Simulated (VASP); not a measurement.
## WC: geometry relaxation (part 1 of 3)

- system: WC (P-6m2, 2 atoms in the cell)
- method: Kohn-Sham DFT of a periodic cell, PBE, VASP PAW PBE potentials, recommended, no spin polarisation (VASP 6.6.1)

The structure derives from an entry of the Crystallography Open Database.

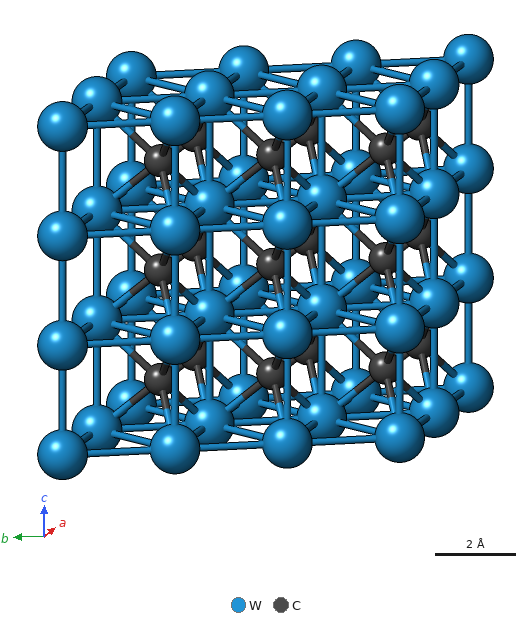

The input geometry (ball-and-stick view of the cell of the calculation, repeated 2 × 3 × 3, seen at an oblique angle). An atom can appear more than once, as a periodic image. Near neighbours in the periodic cell (some may lie outside the picture): W has 6 C at 2.20 Å and 8 W at 2.84 to 2.91 Å; C has 6 W at 2.20 Å.

## Key numbers

| quantity | value |
| --- | --- |
| outcome | converged |
| space group (tolerance 0.01 Å) | P-6m2 (187) |
| electrons treated | 18 |
| free energy | −22.2094 eV |
| gap on the k-point mesh | none (metallic) |
| pressure | 0.01 GPa |
| final volume | 21.33 Å³ |
| largest force (length of the vector) at the end | under 0.001 eV/Å |
| final cell | a = 2.948 Å, b = 2.948 Å, c = 2.835 Å, α = 90.00°, β = 90.00°, γ = 120.00° |
| hardware | 1 thread of AMD EPYC (Zen 3), 1656 GiB of memory available, shared host |
| wall time | 22 s |
| peak memory | 0.12 GiB |

## Notes

Spin–orbit coupling is left out, which matters for W. The k-point mesh may be coarse for a cell of this size, so the results may not be converged.

## INCAR
```
SYSTEM = WC
PREC = Accurate ; ENCUT = 520
EDIFF = 1E-7 ; ISMEAR = 0
SIGMA = 0.1 ; LREAL = .False.
LASPH = .True. ; NELM = 80
ALGO = Fast ; ISIF = 3
LWAVE = .False. ; LCHARG = .False.
GGA = PE ; IBRION = 2
NSW = 80 ; EDIFFG = -0.002
```

## KPOINTS
```
Automatic mesh
0
Gamma
  3 3 4
  0 0 0
```

## POSCAR
```
WC
1.0
    2.9065000000      0.0000000000      0.0000000000
   -1.4532500000      2.5171028400      0.0000000000
    0.0000000000      0.0000000000      2.8366000000
W C
1 1
Direct
    0.0000000000      0.0000000000      0.0000000000
    0.6666666700      0.3333333300      0.5000000000
```

Launch command:
```bash
cat potpaw_PBE.64/W_sv/POTCAR potpaw_PBE.64/C/POTCAR > POTCAR
mpirun -np 1 vasp_std > vasp.out
```

## OSZICAR
```
N       E                     dE             d eps       ncg     rms          rms(c)
DAV:   1     0.110205573545E+03    0.11021E+03   -0.99656E+03   234   0.154E+03
DAV:   2    -0.219011995076E+02   -0.13211E+03   -0.12948E+03   284   0.377E+02
DAV:   3    -0.252555956214E+02   -0.33544E+01   -0.33314E+01   272   0.574E+01
DAV:   4    -0.252859165678E+02   -0.30321E-01   -0.30264E-01   279   0.583E+00
DAV:   5    -0.252862691246E+02   -0.35256E-03   -0.35254E-03   264   0.594E-01    0.322E+01
RMM:   6    -0.222332246066E+02    0.30530E+01   -0.73451E+00   251   0.205E+01    0.921E+00
RMM:   7    -0.222051645235E+02    0.28060E-01   -0.58529E-01   246   0.621E+00    0.576E+00
RMM:   8    -0.221881208345E+02    0.17044E-01   -0.10871E-01   240   0.244E+00    0.688E-01
RMM:   9    -0.221875934693E+02    0.52737E-03   -0.26809E-02   249   0.111E+00    0.183E-01
RMM:  10    -0.221872167650E+02    0.37670E-03   -0.32097E-03   247   0.552E-01    0.114E-01
RMM:  11    -0.221872072228E+02    0.95423E-05   -0.60191E-04   248   0.207E-01    0.215E-02
RMM:  12    -0.221872143529E+02   -0.71302E-05   -0.10603E-04   244   0.103E-01    0.232E-02
RMM:  13    -0.221872151059E+02   -0.75295E-06   -0.18992E-05   242   0.457E-02    0.374E-03
RMM:  14    -0.221872152042E+02   -0.98286E-07   -0.36277E-06   238   0.222E-02    0.269E-03
RMM:  15    -0.221872154032E+02   -0.19902E-06   -0.80051E-07   206   0.980E-03    0.724E-04
RMM:  16    -0.221872154205E+02   -0.17293E-07   -0.24251E-07   160   0.495E-03
   1 F= -.22187215E+02 E0= -.22182545E+02  d E =-.221872E+02
       N       E                     dE             d eps       ncg     rms          rms(c)
DAV:   1    -0.235807035673E+02   -0.13935E+01   -0.35781E+01   249   0.895E+01    0.147E+01
RMM:   2    -0.223200389480E+02    0.12607E+01   -0.28866E+00   239   0.170E+01    0.346E+00
RMM:   3    -0.221127968203E+02    0.20724E+00   -0.40000E-01   249   0.606E+00    0.148E+00
RMM:   4    -0.220822093174E+02    0.30588E-01   -0.29054E-01   241   0.501E+00    0.132E+00
RMM:   5    -0.220865292951E+02   -0.43200E-02   -0.32175E-02   250   0.182E+00    0.396E-01
RMM:   6    -0.220855703923E+02    0.95890E-03   -0.69872E-03   259   0.913E-01    0.593E-02
RMM:   7    -0.220857598873E+02   -0.18950E-03   -0.20201E-03   252   0.446E-01    0.240E-02
RMM:   8    -0.220857801807E+02   -0.20293E-04   -0.19247E-04   254   0.149E-01    0.249E-02
RMM:   9    -0.220857750674E+02    0.51133E-05   -0.55168E-05   244   0.827E-02    0.111E-02
RMM:  10    -0.220857743450E+02    0.72239E-06   -0.15184E-05   265   0.417E-02    0.280E-03
RMM:  11    -0.220857745078E+02   -0.16277E-06   -0.11423E-06   194   0.851E-03    0.252E-03
RMM:  12    -0.220857745059E+02    0.18963E-08   -0.38398E-07   196   0.504E-03
   2 F= -.22085775E+02 E0= -.22082178E+02  d E =0.101441E+00
       N       E                     dE             d eps       ncg     rms          rms(c)
DAV:   1    -0.229058870116E+02   -0.82011E+00   -0.17097E+01   249   0.582E+01    0.118E+01
RMM:   2    -0.223112365161E+02    0.59465E+00   -0.11128E+00   246   0.111E+01    0.262E+00
RMM:   3    -0.222148259340E+02    0.96411E-01   -0.23884E-01   245   0.496E+00    0.104E+00
RMM:   4    -0.222047795883E+02    0.10046E-01   -0.74735E-02   239   0.283E+00    0.114E+00
RMM:   5    -0.222060949615E+02   -0.13154E-02   -0.11957E-02   258   0.126E+00    0.930E-02
RMM:   6    -0.222062457277E+02   -0.15077E-03   -0.36352E-03   247   0.631E-01    0.219E-02
RMM:   7    -0.222062983421E+02   -0.52614E-04   -0.53225E-04   253   0.245E-01    0.184E-02
RMM:   8    -0.222063078740E+02   -0.95318E-05   -0.72447E-05   245   0.856E-02    0.126E-02
RMM:   9    -0.222063048609E+02    0.30131E-05   -0.14865E-05   255   0.393E-02    0.474E-03
RMM:  10    -0.222063051007E+02   -0.23980E-06   -0.26280E-06   218   0.162E-02    0.803E-04
RMM:  11    -0.222063052117E+02   -0.11105E-06   -0.60116E-07   180   0.680E-03    0.550E-04
RMM:  12    -0.222063052520E+02   -0.40254E-07   -0.56331E-08   144   0.279E-03
   3 F= -.22206305E+02 E0= -.22201668E+02  d E =-.190898E-01
       N       E                     dE             d eps       ncg     rms          rms(c)
DAV:   1    -0.222063870741E+02   -0.81862E-04   -0.17018E-03   264   0.603E-01    0.117E-01
RMM:   2    -0.222063277545E+02    0.59320E-04   -0.11138E-04   241   0.109E-01    0.266E-02
RMM:   3    -0.222063192703E+02    0.84842E-05   -0.23802E-05   245   0.482E-02    0.873E-03
RMM:   4    -0.222063188319E+02    0.43842E-06   -0.77218E-06   238   0.280E-02    0.104E-02
RMM:   5    -0.222063195122E+02   -0.68038E-06   -0.13314E-06   232   0.124E-02    0.996E-04
RMM:   6    -0.222063195470E+02   -0.34706E-07   -0.31746E-07   171   0.583E-03
   4 F= -.22206320E+02 E0= -.22201678E+02  d E =-.191041E-01
       N       E                     dE             d eps       ncg     rms          rms(c)
DAV:   1    -0.222247568809E+02   -0.18437E-01   -0.58041E-01   252   0.906E+00    0.611E-01
RMM:   2    -0.222134077440E+02    0.11349E-01   -0.16216E-02   239   0.124E+00    0.329E-01
RMM:   3    -0.222092923521E+02    0.41154E-02   -0.98793E-03   237   0.862E-01    0.959E-02
RMM:   4    -0.222093505879E+02   -0.58236E-04   -0.80290E-04   238   0.300E-01    0.548E-02
RMM:   5    -0.222093533119E+02   -0.27240E-05   -0.11009E-04   245   0.120E-01    0.710E-03
RMM:   6    -0.222093551296E+02   -0.18177E-05   -0.29886E-05   244   0.516E-02    0.401E-03
RMM:   7    -0.222093554618E+02   -0.33212E-06   -0.36433E-06   230   0.212E-02    0.145E-03
RMM:   8    -0.222093555648E+02   -0.10304E-06   -0.11604E-06   189   0.104E-02    0.263E-04
RMM:   9    -0.222093555871E+02   -0.22273E-07   -0.17910E-07   155   0.458E-03
   5 F= -.22209356E+02 E0= -.22206580E+02  d E =-.303604E-02
       N       E                     dE             d eps       ncg     rms          rms(c)
DAV:   1    -0.222094706210E+02   -0.11506E-03   -0.32036E-03   267   0.671E-01    0.467E-02
RMM:   2    -0.222094042680E+02    0.66353E-04   -0.85806E-05   238   0.901E-02    0.249E-02
RMM:   3    -0.222093814287E+02    0.22839E-04   -0.58466E-05   238   0.644E-02    0.723E-03
RMM:   4    -0.222093819878E+02   -0.55909E-06   -0.62829E-06   240   0.230E-02    0.415E-03
RMM:   5    -0.222093820447E+02   -0.56893E-07   -0.65280E-07   196   0.930E-03
   6 F= -.22209382E+02 E0= -.22206506E+02  d E =-.306250E-02
       N       E                     dE             d eps       ncg     rms          rms(c)
DAV:   1    -0.222099861961E+02   -0.60421E-03   -0.15985E-02   244   0.185E+00    0.362E-01
RMM:   2    -0.222094284752E+02    0.55772E-03   -0.10496E-03   243   0.338E-01    0.806E-02
RMM:   3    -0.222093461779E+02    0.82297E-04   -0.20373E-04   246   0.145E-01    0.268E-02
RMM:   4    -0.222093379090E+02    0.82689E-05   -0.70539E-05   238   0.862E-02    0.317E-02
RMM:   5    -0.222093408954E+02   -0.29864E-05   -0.10949E-05   255   0.369E-02    0.365E-03
RMM:   6    -0.222093409225E+02   -0.27087E-07   -0.29074E-06   245   0.177E-02    0.785E-04
RMM:   7    -0.222093408733E+02    0.49259E-07   -0.36667E-07   173   0.697E-03
   7 F= -.22209341E+02 E0= -.22206460E+02  d E =0.411715E-04
       N       E                     dE             d eps       ncg     rms          rms(c)
DAV:   1    -0.222096898276E+02   -0.34891E-03   -0.72259E-03   249   0.125E+00    0.243E-01
RMM:   2    -0.222094392898E+02    0.25054E-03   -0.47595E-04   242   0.227E-01    0.542E-02
RMM:   3    -0.222094004345E+02    0.38855E-04   -0.92114E-05   246   0.971E-02    0.179E-02
RMM:   4    -0.222093949854E+02    0.54491E-05   -0.31874E-05   238   0.578E-02    0.211E-02
RMM:   5    -0.222093945496E+02    0.43587E-06   -0.49849E-06   253   0.248E-02    0.232E-03
RMM:   6    -0.222093944680E+02    0.81555E-07   -0.12928E-06   236   0.118E-02    0.512E-04
RMM:   7    -0.222093945472E+02   -0.79141E-07   -0.16082E-07   152   0.460E-03
   8 F= -.22209395E+02 E0= -.22206517E+02  d E =-.125024E-04
```

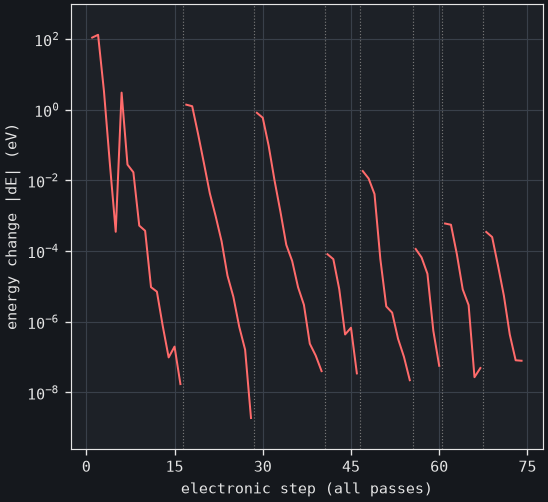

Convergence of the self-consistent field: energy change |dE| against the electronic step. Each stretch between dotted lines is the SCF of one geometry step of a relaxation. The 8 ionic steps take 5 to 16 electronic steps each. The density is held fixed in the first few steps, and dE rises again when its update begins.

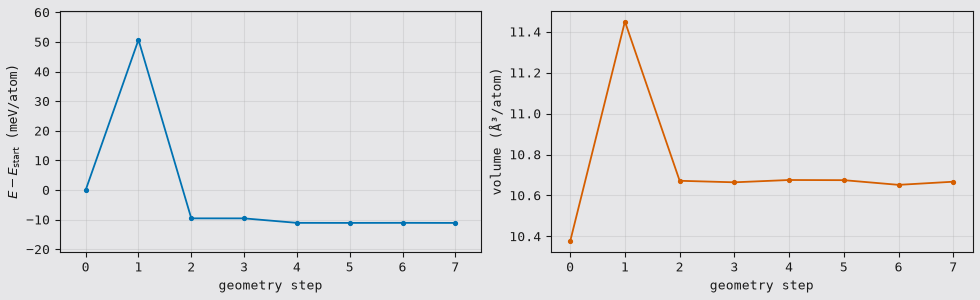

Progress of the relaxation, step by step (steps are counted from 0).

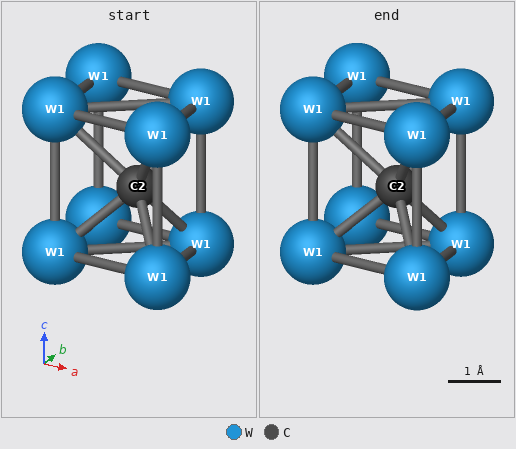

Before (left) and after (right) the relaxation, at one scale (ball-and-stick view of the cell of the calculation, seen slightly off an axis). The atoms keep their places relative to the cell (all moves are under 0.005 Å). The volume changes by +2.8 %, with a 2.906 → 2.948 Å (+1.4 %), b 2.907 → 2.948 Å (+1.4 %), c 2.837 → 2.835 Å (−0.1 %). Among the contacts that change: W1–W1 2.907 → 2.948 Å, W1–C2 2.197 → 2.215 Å. The space group stays P-6m2 (No. 187). Over 7 geometry steps the energy falls by 11.1 meV per atom. All forces vanish by symmetry, so only the cell relaxes. (Atoms are counted from 1 in the order of the input.)

## Parts of OUTCAR
```
SYSTEM = WC
   PREC = Accurate
   ENCUT = 520
   EDIFF = 1E-7
   ISMEAR = 0
   LREAL = .False.
   LASPH = .True.
   NELM = 80
   ISIF = 3
   GGA = PE
   IBRION = 2
   NSW = 80
   EDIFFG = -0.002

 ion  position               nearest neighbor table
   1  0.000  0.000  0.000-   2 2.20   2 2.20   2 2.20   2 2.20   2 2.20   2 2.20
   2  0.667  0.333  0.500-   1 2.20   1 2.20   1 2.20   1 2.20   1 2.20   1 2.20

  LATTYP: Found a hexagonal cell.
 ALAT       =     2.9065000000
 C/A-ratio  =     0.9759504559

  Lattice vectors:

 A1 = (   2.9065000000,   0.0000000000,   0.0000000000)
 A2 = (  -1.4532500000,   2.5171028400,   0.0000000000)
 A3 = (   0.0000000000,   0.0000000000,   2.8366000000)

Analysis of symmetry for initial positions (statically):
=====================================================================
 Subroutine PRICEL returns:
 Original cell was already a primitive cell.

 Routine SETGRP: Setting up the symmetry group for a
 hexagonal supercell.

 Subroutine GETGRP returns: Found 12 space group operations
 (whereof 12 operations were pure point group operations)
 out of a pool of 24 trial point group operations.

The static configuration has the point symmetry D_3h.

Analysis of symmetry for dynamics (positions and initial velocities):
=====================================================================
 Subroutine PRICEL returns:
 Original cell was already a primitive cell.

 Routine SETGRP: Setting up the symmetry group for a
 hexagonal supercell.

 Subroutine GETGRP returns: Found 12 space group operations
 (whereof 12 operations were pure point group operations)
 out of a pool of 24 trial point group operations.

The dynamic configuration has the point symmetry D_3h.

 Subroutine INISYM returns: Found 12 space group operations
 (whereof 12 operations are pure point group operations),
 and found     1 'primitive' translations

----------------------------------------------------------------------------------------

                                     Primitive cell

  volume of cell :      20.7525

  direct lattice vectors                    reciprocal lattice vectors
     2.906500000  0.000000000  0.000000000     0.344056425  0.198641069  0.000000000
    -1.453250000  2.517102840  0.000000000     0.000000000  0.397282139  0.000000000
     0.000000000  0.000000000  2.836600000     0.000000000  0.000000000  0.352534725

  length of vectors
     2.906500000  2.906500003  2.836600000     0.397282139  0.397282139  0.352534725

  position of ions in fractional coordinates (direct lattice)
     0.000000000  0.000000000  0.000000000
     0.666666670  0.333333330  0.500000000

  ion indices of the primitive-cell ions
   primitive index   ion index
                 1           1
                 2           2

----------------------------------------------------------------------------------------

 KPOINTS: Automatic mesh
```
